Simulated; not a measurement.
## AlRu: elastic-constant calculation (part 2 of 2)

The same run, continued: AlRu (Pm-3m, 2 atoms in the cell); DFT PBE, scalar-relativistic, plane waves, PAW, no spin polarisation; cutoff 420 eV, 14×14×14 k-mesh, Fermi–Dirac smearing of 0.15 eV. The structure derives from an entry of the Crystallography Open Database. It belongs to a series of runs on one base structure; here: elastic constants, atoms relaxed.

Geometry of the input (Å; fractional positions):
```
2.9917  0.0000  0.0000
0.0000  2.9917  0.0000
0.0000  0.0000  2.9917
Al 0.0000  0.0000  0.0000
Ru 0.5000  0.5000  0.5000
```

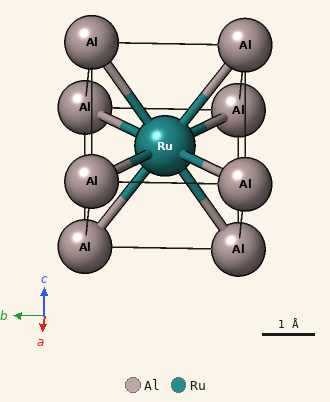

Figure 1. The structure as given in the input (ball-and-stick view of the cell of the calculation, seen at an oblique angle).

The program's output, continued:
```
SCF iter   1: F=—  HF=-6417.520389 eV  |F-HF|=—  |Δ(HF+E_count)|=         —  Δρ=3.25e-5  dr2=1.24e-7  ethr=6.59e-10  ⟨swp⟩=2.1  Hψ=40184  notcnv=0  defer=1
preconditioner: auto → none  [metal: Δε(μ)=0.005 eV  Ē_g=10.007 eV  σ=0.150 eV  W_gap=0.01  n_scr=6 (ndim 8)  ℏωp=23.8 eV  f_vac=0.000  D(μ)=1.58/eV (n_scr^D=18)]
SCF iter   2: F=—  HF=-6417.520371 eV  |F-HF|=—  |Δ(HF+E_count)|=   1.81e-5  Δρ=1.20e-5  dr2=2.09e-8  ethr=6.54e-10  ⟨swp⟩=2.1  Hψ=8087  notcnv=0  defer=1
SCF iter   3: F=—  HF=-6417.520371 eV  |F-HF|=—  |Δ(HF+E_count)|=   1.88e-9  Δρ=2.20e-6  dr2=6.59e-10  ethr=1.10e-10  ⟨swp⟩=1.2  Hψ=7349  notcnv=0  defer=1
SCF iter   4: F=—  HF=-6417.520371 eV  |F-HF|=—  |Δ(HF+E_count)|=  1.59e-10  Δρ=2.64e-7  dr2=4.65e-12  ethr=3.47e-12  ⟨swp⟩=2.2  Hψ=10555  notcnv=0  defer=1
SCF iter   5: F=—  HF=-6417.520371 eV  |F-HF|=—  |Δ(HF+E_count)|=  9.09e-12  Δρ=6.37e-8  dr2=2.74e-13  ethr=2.45e-14 (applied; sched 1.00e-12)  ⟨swp⟩=2.5  Hψ=10692  notcnv=0  defer=50
SCF iter   6: F=-6417.520371 eV  HF=-6417.520371 eV  |F-HF|=0.00e0  |Δ(HF+E_count)|=  1.82e-12  Δρ=5.66e-9  dr2=6.65e-15  ethr=1.00e-12  ⟨swp⟩=4.0  Hψ=20930  notcnv=0
SCF 7 converged in 6 iterations: F = -6417.520371 eV  dr2 = 6.65e-15
SCF iter   1: F=—  HF=-6417.521195 eV  |F-HF|=—  |Δ(HF+E_count)|=         —  Δρ=1.13e-6  dr2=1.78e-11  ethr=1.00e-12  ⟨swp⟩=8.6  Hψ=48392  notcnv=0  defer=1
preconditioner: auto → none  [metal: Δε(μ)=0.002 eV  Ē_g=10.008 eV  σ=0.150 eV  W_gap=0.00  n_scr=6 (ndim 8)  ℏωp=23.8 eV  f_vac=0.000  D(μ)=1.58/eV (n_scr^D=18)]
SCF iter   2: F=—  HF=-6417.521195 eV  |F-HF|=—  |Δ(HF+E_count)|=  3.70e-10  Δρ=5.61e-7  dr2=3.54e-12  ethr=9.36e-14 (applied; sched 1.00e-12)  ⟨swp⟩=1.2  Hψ=10772  notcnv=0  defer=47
SCF iter   3: F=-6417.521195 eV  HF=-6417.521195 eV  |F-HF|=0.00e0  |Δ(HF+E_count)|=  1.23e-10  Δρ=6.38e-8  dr2=8.22e-14  ethr=1.00e-12  ⟨swp⟩=3.0  Hψ=24282  notcnv=0
SCF 8 converged in 3 iterations: F = -6417.521195 eV  dr2 = 8.22e-14
SCF iter   1: F=—  HF=-6417.521195 eV  |F-HF|=—  |Δ(HF+E_count)|=         —  Δρ=1.13e-6  dr2=1.76e-11  ethr=1.00e-12  ⟨swp⟩=8.7  Hψ=49914  notcnv=0  defer=1
SCF iter   2: F=—  HF=-6417.521195 eV  |F-HF|=—  |Δ(HF+E_count)|=  3.68e-10  Δρ=5.60e-7  dr2=3.54e-12  ethr=9.28e-14 (applied; sched 1.00e-12)  ⟨swp⟩=1.1  Hψ=10746  notcnv=0  defer=45
SCF iter   3: F=-6417.521195 eV  HF=-6417.521195 eV  |F-HF|=0.00e0  |Δ(HF+E_count)|=  1.23e-10  Δρ=6.16e-8  dr2=7.58e-14  ethr=1.00e-12  ⟨swp⟩=3.0  Hψ=24575  notcnv=0
SCF 9 converged in 3 iterations: F = -6417.521195 eV  dr2 = 7.58e-14
SCF converged after 8 iterations
Free energy (F): -6417.521467 eV
Harris-Foulkes:  -6417.521467 eV  (|F-HF|=2.73e-12)
Internal energy: -6417.406447 eV  (E = F + TS)
E sigma→0 (E₀):  -6417.463957 eV
Entropy (-TS):   -0.115020 eV (-57.510 meV/atom)
Fermi energy:    16.148743 eV
--- Per-component energies (eV) ---
  E_band       = -119.764216
  E_kinetic    = 543.339987
  E_local      = -1798.291620  (includes V_loc(G=0)·N_el)
  E_nonlocal   = 354.682886
  E_hartree    = 639.081054
  E_xc         = -232.249793
  E_vxc        = -270.757821  (∫ρ·V_xc dr)
  E_paw        = -3929.243857  (= ΣΔE_a)
  E_vpaw       = -226.899582  (= ΣTr[D̂ρ^β])
  E_aug_tail   = -0.000174  (compensation charges beyond the density's cutoff)
  E_ewald      = -1994.724931
  E_smearing   = -0.115020  (= −TS)
  E_closure    = 0.000000  (closes the sum)
  Σ components = -6417.521467   (vs F -6417.521467, Δ=0.00e0)
--- Forces (eV/Å), atoms counted from 1 ---
  atom   1  Al    -0.00000000    -0.00000000    -0.00000000
  atom   2  Ru     0.00000000    -0.00000000     0.00000000
  max |Σ_I F_I| component: 5.82e-29 eV/Å
--- Stress (GPa, compression-positive) ---
        2.999305       0.000000       0.000000
        0.000000       2.999305       0.000000
        0.000000       0.000000       2.999305
  P = ⅓ Tr σ = 2.9993 GPa (29.993 kbar)
--- Band table (eV; the first three rows and the last of 120) ---
  k-point 0: bands = ["-55.6794", "-25.6312", "-25.6312", "-25.6312", "6.4536", "12.5488", "12.5488", "16.2927", "16.2927", "16.2927", "22.1947", "22.1947", "22.1947", "27.0433", "27.0433"]
  k-point 1: bands = ["-55.6786", "-25.6417", "-25.6303", "-25.6303", "6.5514", "12.5832", "12.5834", "16.1695", "16.1695", "16.3048", "21.7103", "22.3918", "22.3918", "26.8220", "27.4299"]
  k-point 2: bands = ["-55.6765", "-25.6711", "-25.6279", "-25.6279", "6.8404", "12.6583", "12.6826", "15.8554", "15.8554", "16.3390", "20.6856", "22.9282", "22.9282", "26.2446", "28.1238"]
  k-point 119: bands = ["-55.6334", "-25.7913", "-25.7913", "-25.7913", "11.4855", "11.4855", "11.4855", "17.7439", "17.7439", "18.6950", "20.2432", "20.2432", "20.2432", "24.6469", "24.6469"]
--- Elastic constants: 2 strain directions × 4 members + reference (group order 48) ---
  dense FFT box of the reference and of every strained cell: 24×24×24
  strains applied: 11, 23; error gains: componentwise 1.00 (the most a stress slope's error grows in a printed constant), spectral 1.73 (1 for all six strains in a standard setting)
  C = ∂σ_k/∂η_j (tension-positive GPa; Voigt order 11 22 33 23 13 12):
       332.057    155.927    155.927     -0.000     -0.000     -0.000
       155.927    332.057    155.927     -0.000     -0.000     -0.000
       155.927    155.927    332.057     -0.000     -0.000     -0.000
        -0.000     -0.000     -0.000    130.027     -0.000      0.000
        -0.000     -0.000      0.000      0.000    130.027      0.000
        -0.000      0.000     -0.000      0.000      0.000    130.027
  reference stress σ⁰ (GPa):     -2.999     -2.999     -2.999     -0.000     -0.000     -0.000
  C* (energy form; C + prestress term) asymmetry max|C*_kj − C*_jk| = 2.842e-14 GPa — a small one proves nothing (zero by symmetry where the batch's group is 432, −43m or m−3m); a large one is finite-difference/SCF noise where every solve meets its electron count
  moduli (Voigt/Reuss/Hill, GPa): K = 214.64/214.64/214.64   G = 113.24/109.21/111.23   E = 284.53   ν = 0.279
  mechanically stable: yes (min eigenvalue of sym C = 130.03 GPa)
  strain η (Voigt 11):  stress-route row diagonal C_11 = 332.06 GPa, energy-path curvature d²(F+E_count+ΔE)/dδ²/Ω₀ = 332.08 GPa
    cells at ±δ against ±2δ: C11 332.15 and 332.41 GPa, apart by 0.08 % of the column's largest entry
         δ    σ_11 (GPa)             F (eV)   n_scf  n_hpsi   n_pw
    -1.000e-2      -6.4416       -6417.5136145       9   91437    536   relax 0 steps, max|allowed force component| 1.92e-28 eV/Å
    -5.000e-3      -4.6894       -6417.5182627       4   60341    552   relax 0 steps, max|allowed force component| 1.81e-28 eV/Å
     5.000e-3      -1.3679       -6417.5232911       4   59464    552   relax 0 steps, max|allowed force component| 3.20e-30 eV/Å
     1.000e-2       0.2067       -6417.5237712       6   65905    552   relax 0 steps, max|allowed force component| 5.50e-29 eV/Å
  strain η (Voigt 23):  stress-route row diagonal C_44 = 130.03 GPa, energy-path curvature d²(F+E_count+ΔE)/dδ²/Ω₀ = 131.52 GPa
    cells at ±δ against ±2δ: C44 130.02 and 130.00 GPa, apart by 0.02 % of the column's largest entry
         δ    σ_23 (GPa)             F (eV)   n_scf  n_hpsi   n_pw
    -1.000e-2      -1.3000       -6417.5203710       7  121288    548   relax 0 steps, max|allowed force component| 1.26e-29 eV/Å
    -5.000e-3      -0.6501       -6417.5211948       3   91645    552   relax 0 steps, max|allowed force component| 6.21e-30 eV/Å
     5.000e-3       0.6501       -6417.5211948       3   89858    552   relax 0 steps, max|allowed force component| 1.24e-29 eV/Å
     1.000e-2       1.3000       -6417.5203710       6  104211    548   relax 0 steps, max|allowed force component| 1.28e-29 eV/Å
```

File elastic.tsv:
```
# convention: tension-positive GPa; Voigt order 11 22 33 23 13 12; engineering shear strains; stresses and constants hold the Pulay correction, whose part of sigma0, of c and of each member's stress the lines and columns named pulay_correction_..._gpa give (of c_energy it is that of c and, on the columns of strains 1 to 3, that of sigma0; of a layer's constants it is that of c in the plane, times a tenth of its plane spacing in ang); where a line pulay_correction_withheld stands none holds it
# sigma0_gpa = -2.9993047406e0 -2.9993047406e0 -2.9993047406e0 -0.0000000000e0 -0.0000000000e0 -5.5586668393e-16
# pulay_correction_sigma0_gpa = -6.8333288999e-2 -6.8333288999e-2 -6.8333288999e-2 -0.0000000000e0 -0.0000000000e0 -0.0000000000e0
# c_energy_asymmetry_gpa = 2.8421709430e-14
# group_order = 48
# error_gain_componentwise = 1.0000000000e0	error_gain_spectral = 1.7320508076e0
# k_voigt_gpa = 2.1463682981e2	k_reuss_gpa = 2.1463682981e2	k_hill_gpa = 2.1463682981e2
# g_voigt_gpa = 1.1324207439e2	g_reuss_gpa = 1.0921173427e2	g_hill_gpa = 1.1122690433e2
# youngs_gpa = 2.8453167993e2	poisson = 2.7905960176e-1
# min_eigenvalue_gpa = 1.3002659909e2	stable = true
# k	c_k1_gpa	c_k2_gpa	c_k3_gpa	c_k4_gpa	c_k5_gpa	c_k6_gpa	c_energy_k1_gpa	c_energy_k2_gpa	c_energy_k3_gpa	c_energy_k4_gpa	c_energy_k5_gpa	c_energy_k6_gpa	pulay_correction_c_k1_gpa	pulay_correction_c_k2_gpa	pulay_correction_c_k3_gpa	pulay_correction_c_k4_gpa	pulay_correction_c_k5_gpa	pulay_correction_c_k6_gpa
1	3.3205721294e2	1.5592663825e2	1.5592663825e2	-7.1069373928e-62	-5.7658326091e-30	-5.7658326091e-30	3.2905790820e2	1.5292733351e2	1.5292733351e2	-7.1069373928e-62	-5.7658326091e-30	-5.7658326091e-30	1.3969158924e-1	1.1298437606e-1	1.1298437606e-1	-5.1496838262e-65	-4.1779198677e-33	-4.1779198677e-33
2	1.5592663825e2	3.3205721294e2	1.5592663825e2	-1.1120840923e-61	-5.7658326091e-30	-1.2278763449e-29	1.5292733351e2	3.2905790820e2	1.5292733351e2	-1.1120840923e-61	-5.7658326091e-30	-1.2278763449e-29	1.1298437606e-1	1.3969158924e-1	1.1298437606e-1	-5.7583241911e-65	-4.1779198677e-33	-5.1654953222e-33
3	1.5592663825e2	1.5592663825e2	3.3205721294e2	-1.1120840923e-61	-1.2278763449e-29	-5.7658326091e-30	1.5292733351e2	1.5292733351e2	3.2905790820e2	-1.1120840923e-61	-1.2278763449e-29	-5.7658326091e-30	1.1298437606e-1	1.1298437606e-1	1.3969158924e-1	-5.7583241911e-65	-5.1654953222e-33	-4.1779198677e-33
4	-1.7516230804e-46	-2.9632233130e-62	-2.3665827157e-30	1.3002659909e2	-3.5373841923e-30	2.3790725969e-30	-1.7516230804e-46	-2.9632233130e-62	-2.3665827157e-30	1.3002659909e2	-3.5373841923e-30	2.3790725969e-30	3.8518598888e-34	-2.3790314580e-65	-8.7885396864e-65	1.0642189497e-2	1.6063315121e-33	-1.2700543787e-34
5	-1.1113934827e-61	-4.7985343468e-62	1.5027825232e-30	6.3233771230e-30	1.3002659909e2	2.9582283946e-31	-1.1113934827e-61	-4.7985343468e-62	1.5027825232e-30	6.3233771230e-30	1.3002659909e2	2.9582283946e-31	-1.4181677360e-64	7.7037197775e-34	1.1472186161e-33	-1.4751563989e-33	1.0642189497e-2	-4.8148248610e-35
6	-2.9827964151e-29	6.0871977070e-30	-5.2548692412e-46	1.2489881209e-32	7.6974835910e-65	1.3002659909e2	-5.5586668393e-16	-5.5586668393e-16	-5.5586668393e-16	1.2489881209e-32	7.6974835910e-65	1.3002659909e2	1.5158645207e-33	-4.2205057934e-33	3.4211388289e-49	6.5587556566e-35	4.0421452534e-67	1.0642189497e-2
```

Summary:

```json
{"quantity": "outcome", "value": "converged"}
{"quantity": "space group (tolerance 0.01 Å)", "value": "Pm-3m (221)"}
{"quantity": "electrons treated", "value": "19"}
{"quantity": "free energy", "value": "−6417.5215 eV"}
{"quantity": "Fermi energy", "value": "16.149 eV"}
{"quantity": "gap on the k-point mesh", "value": "none (metallic)"}
{"quantity": "pressure", "value": "3.00 GPa"}
{"quantity": "bulk modulus (Hill)", "value": "214.6 GPa"}
{"quantity": "shear modulus (Hill)", "value": "111.2 GPa"}
{"quantity": "largest force (length of the vector)", "value": "under 0.001 eV/Å"}
{"quantity": "elastic stability", "value": "stable"}
{"quantity": "wall time", "value": "46 s"}
{"quantity": "peak memory", "value": "0.51 GiB"}
```

Notes:

Results are sensitive to the k-point mesh.

Hardware used: one thread of AMD EPYC 7R13 (Zen 3). The host was shared with other jobs. The program was a development build.
